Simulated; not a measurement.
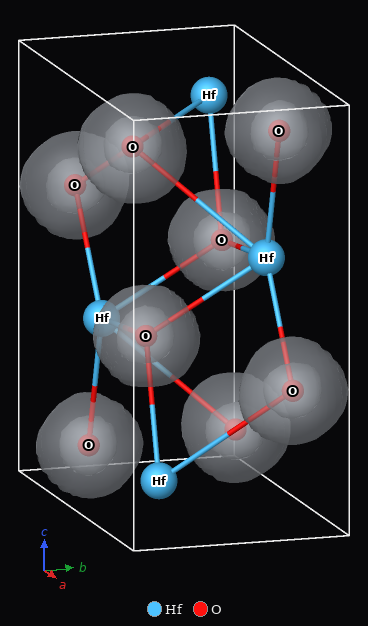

Figure 1: HfO2. Isosurface of the ELF at 0.75 (grey), seen slightly off an axis. Core shells and regions of very low density are left out. Sticks mark near contacts.

Space group Pnma; a cell that goes back to a database of computed crystals (as listed there, or changed since), not necessarily the ambient phase; computed pressure about 3 GPa in this cell.

These are results of Kohn-Sham DFT of a periodic cell, PBE, built-in PAW, not measurements.

In a PAW calculation such maps are meaningful between the atoms, not at the nuclei.

```
CELL_PARAMETERS angstrom
5.55640 0.00000 0.00000
0.00000 3.33360 0.00000
0.00000 0.00000 6.50500
ATOMIC_POSITIONS crystal
Hf 0.74868 0.75000 0.60787
Hf 0.25132 0.25000 0.39213
Hf 0.24868 0.75000 0.89213
Hf 0.75132 0.25000 0.10787
O 0.63950 0.25000 0.42340
O 0.36050 0.75000 0.57660
O 0.13950 0.25000 0.07660
O 0.86050 0.75000 0.92340
O 0.52079 0.25000 0.84145
O 0.47921 0.75000 0.15855
O 0.02079 0.25000 0.65855
O 0.97921 0.75000 0.34145
```

Question: What do the ELF domains correspond to?

Answer: The surface consists of eight regions wrapped around O (the valence shell of each), counted in one cell of 12 atoms. Any copies at cell faces, edges or corners count once. Profiles from the grid: Hf–O (2.14 Å): the ELF peaks at about 0.85 in the valence shell of O, 0.6 Å from its nucleus, and drops to about 0.20 between the two atoms; no localised pair shows between them. Hf–O (2.27 Å): the ELF peaks at about 0.85 in the valence shell of O, 0.6 Å from its nucleus, and drops to about 0.15 between the two atoms (no shared electron pair shows on this line).

Question: Does the calculation make it a metal, or give it a gap?

Answer: It is gapped, with a Kohn–Sham gap of 3.5 eV on the k-point mesh (the band edges may lie off the mesh, which would make the gap smaller).

Cost: the PBE single point behind this (12 atoms in its input) took 11 s of wall time on 4 threads of Arm Neoverse V2, with a peak memory of 0.75 GiB. Launch command: `dft run input.yaml --threads 4 --pin off --max-ram 11264MiB --backend cpu --events-out ev --progress --plain --runs-dir out`. The host was shared, and the program was a development build.
